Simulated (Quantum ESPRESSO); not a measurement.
# A series of single points on LuH₂

System: LuH₂ (Fm-3m, 3 atoms in the cell).
Method: Kohn-Sham DFT of a periodic cell, PBE, SSSP 1.3 efficiency PBE, no spin polarisation (Quantum ESPRESSO 7.5).

The 7 runs differ only in the geometry, by an even scaling of the cell at fixed fractional positions. The structure derives from an entry of the Crystallography Open Database.

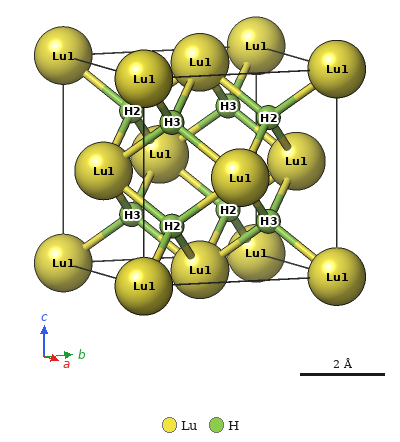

Figure 1. The structure of run 4 (ball-and-stick view of the cell 4 times as large as that of the calculation, set on its symmetry axes, seen slightly off an axis; atoms are numbered from 1 in the order of the input).

## Input of run 4
```
&CONTROL
  calculation = 'scf'
  prefix = 'pwscf'
  outdir = './tmp'
  pseudo_dir = './pseudo'
  tprnfor = .true.
  tstress = .true.
  disk_io = 'nowf'
/
&SYSTEM
  ibrav = 0
  nat = 3
  ntyp = 2
  ecutwfc = 60
  ecutrho = 480
  nbnd = 21
  occupations = 'smearing'
  smearing = 'fd'
  degauss = 0.00367493
/
&ELECTRONS
  conv_thr = 6d-10
  electron_maxstep = 120
  mixing_beta = 0.5
/
ATOMIC_SPECIES
Lu   174.9668 Lu.paw.z_25.atompaw.wentzcovitch.v1.2.upf
H      1.0080 H.pbe-rrkjus_psl.1.0.0.UPF
CELL_PARAMETERS angstrom
   0.0000000000    2.5165000000    2.5165000000
   2.5165000000    0.0000000000    2.5165000000
   2.5165000000    2.5165000000    0.0000000000
ATOMIC_POSITIONS crystal
Lu     0.0000000000    0.0000000000    0.0000000000
H      0.7500000000    0.7500000000    0.7500000000
H      0.2500000000    0.2500000000    0.2500000000
K_POINTS automatic
9 9 9 0 0 0
```

Command:
```bash
OMP_NUM_THREADS=1 pw.x -in pw.in > pw.out
```

Lattice vectors (Å) and fractional positions of run 4:
```
   0.000000    2.516500    2.516500
   2.516500    0.000000    2.516500
   2.516500    2.516500    0.000000
Lu  0.000000  0.000000  0.000000
H   0.750000  0.750000  0.750000
H   0.250000  0.250000  0.250000
```

Run 5 differs from it as follows:
```diff
-   0.0000000000    2.5165000000    2.5165000000
-   2.5165000000    0.0000000000    2.5165000000
-   2.5165000000    2.5165000000    0.0000000000
+   0.0000000000    2.5331660486    2.5331660486
+   2.5331660486    0.0000000000    2.5331660486
+   2.5331660486    2.5331660486    0.0000000000
```

## Results, with one run withheld

| run | volume per atom (Å³) | free energy per atom, from the lowest run given (meV) | pressure (GPa) |
| --- | --- | --- | --- |
| 1 | 9.987 | 9.47 | 5.62 |
| 2 | 10.199 | 3.52 | 3.36 |
| 3 | 10.412 | 0.46 | 1.17 |
| 4 | 10.624 | 0.00 | −0.88 |
| 5 | 10.837 | ? | ? |
| 6 | 11.049 | 5.96 | −3.93 |
| 7 | 11.262 | 11.96 | −5.33 |

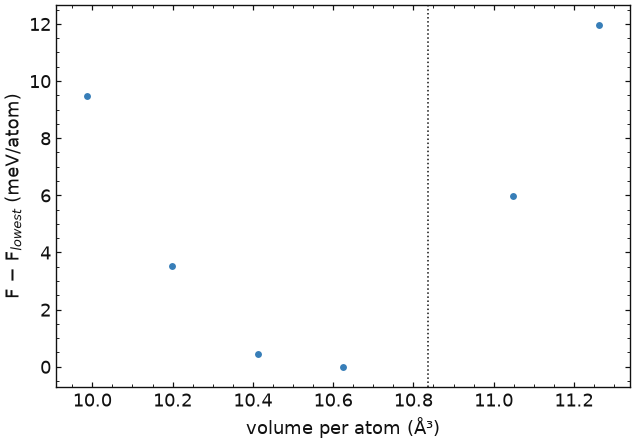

Figure 2. Free energy per atom of the runs given; the dotted line marks run 5.

Fit the runs given and predict run 5.

A cubic polynomial in V^(−2/3) (the Birch–Murnaghan form), fitted to the 6 runs given, misses them by at most 0.01 meV per atom. With x = V^(−2/3) − 0.20759 Å⁻², it reads F = −0.11286 − 68.761 x + 1.5678e+05 x² − 2570.1 x³ (meV per atom). At run 5 it gives 1.92 meV per atom, and the run itself gives 1.91. The slope of the fit gives a pressure −dF/dV of −2.28 GPa there, and the run prints −2.45 GPa. The two needn't agree exactly: the fit is approximate, and the printed stress carries an error of its own. The fit has its minimum at 10.556 Å³ per atom, where V d²F/dV² gives 91.3 GPa: the bulk modulus at this level, since symmetry fixes the shape and the positions.

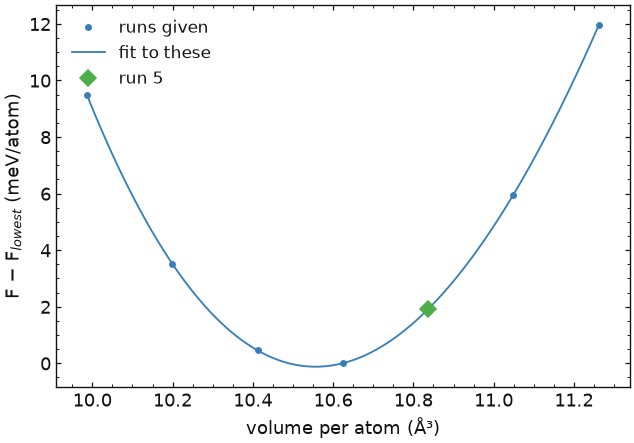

Figure 3. The fit and the withheld run.

## Some lines of the output (run 5)
```
[...]
     number of k points=    35  Fermi-Dirac smearing, width (Ry)=  0.0037
     total energy              =   -1082.62173068 Ry
     total energy              =   -1082.63889426 Ry
     total energy              =   -1082.64286134 Ry
     total energy              =   -1082.64347389 Ry
     total energy              =   -1082.64348356 Ry
     total energy              =   -1082.64346810 Ry
     total energy              =   -1082.64347093 Ry
     total energy              =   -1082.64347752 Ry
     the Fermi energy is    13.4606 ev
!    total energy              =   -1082.64347752 Ry
     The total energy is F=E-TS. E is the sum of the following terms:
     Computing stress (Cartesian axis) and pressure
          total   stress  (Ry/bohr**3)                   (kbar)     P=      -24.49
```

Timing: 7 timed runs behind this (PBE single point; inputs of 3 atoms) took 47 to 62 s of wall time each (median 52 s), on one thread of Arm Neoverse V1. The hosts were shared with other jobs, which can slow a run.
